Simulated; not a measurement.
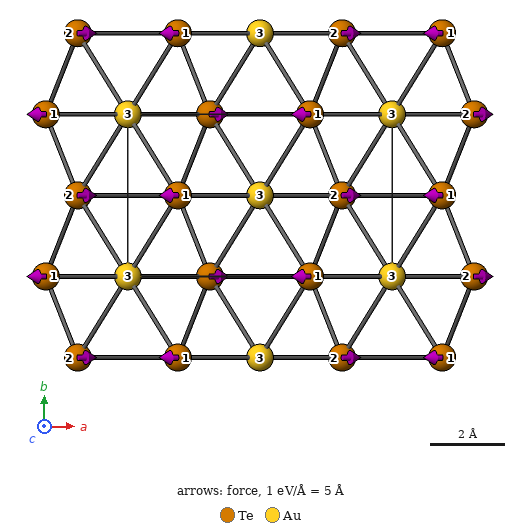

Starting geometry of a crystal of Te2Au (set up in C2/m) with the computed forces as purple arrows. A ball-and-stick model of the conventional cell (2 times the calculation's cell), seen along the c axis. Lengths and directions refer to the drawn axes.

Theory: DFT PBEsol, scalar-relativistic, plane waves, PAW.

Input
```yaml
crystal:
  lattice:
    - [3.59735, -2.2073, 0.0]
    - [3.59735, 2.2073, 0.0]
    - [-0.0033627501, 0.0, 5.0702988849]
  atoms:
    - { symbol: Te, position: [0.68935, 0.68935, 0.28833] }
    - { symbol: Te, position: [0.31065, 0.31065, 0.71167] }
    - { symbol: Au, position: [0.0, 0.0, 0.0] }
basis:
  ecutwfc: 420
kpoints:
  mp_grid: { grid: [12, 12, 8] }
hamiltonian:
  xc: pbesol
scf:
  occupations: { method: gaussian, width: 0.1 }
output:
  forces: true
  stress: true
  eigenvalues: true
relax:
  adjacent_minimum: "off"
  f_tol: 0.005
  max_steps: 80
  cell: { stress_tol: 0.05 }
```

Run as
```bash
dft run input.yaml --threads 1 --pin off --max-ram 4096MiB --backend cpu --events-out ev --progress --plain --runs-dir out
```

Question: Is this structure relaxed? If not, where do the atoms go?

Answer: It isn't relaxed: the largest force vector, on Te atoms, is 0.12 eV/Å. The atoms end up moving mostly along the starting forces (cosine between the two patterns 0.90). The largest moves relative to the cell, 0.16 Å, are those of Te1 and Te2. Te2 goes along +a. Au stays in place. The drawn cell changes as follows: a 7.195 → 7.199 Å (+0.1 %), b 4.415 → 4.156 Å (−5.9 %), c 5.070 → 5.083 Å (+0.2 %); the volume changes by −5.6 %. Some distances before and after: Te1–Te2 3.470 → 3.217 Å, Te1–Au3 2.977 → 2.813 Å, Te1–Au3 (another image) 2.672 → 2.815 Å, Te1–Te2 (another image) 3.200 → 3.219 Å. Bond angles that change, for instance: Te2–Te1–Te2 87.2° → 80.4°, Te2–Te1–Au3 98.0° → 91.7°, Te2–Te1–Au3 86.7° → 91.7°. The space group (tolerance 0.01 Å) goes from C2/m (No. 12) to P-3m1 (No. 164). After 6 accepted moves (7 points after the start) the energy has fallen by 31.2 meV per atom. Largest force component: 0.11 eV/Å at the start, 0.00083 eV/Å at the end. Pressure: −2.43 GPa at the start and −0.01 GPa at the end. The SCF was repeated once at an unchanged geometry on a basis and grid sized afresh for the cell, which shifted the energy by 0.3 meV per atom at most. Cost: 8.2 min on 1 thread of Intel(R) Xeon(R) Platinum 8259CL CPU @ 2.50GHz (Skylake/Cascade Lake) (shared host), peak memory 0.85 GiB.
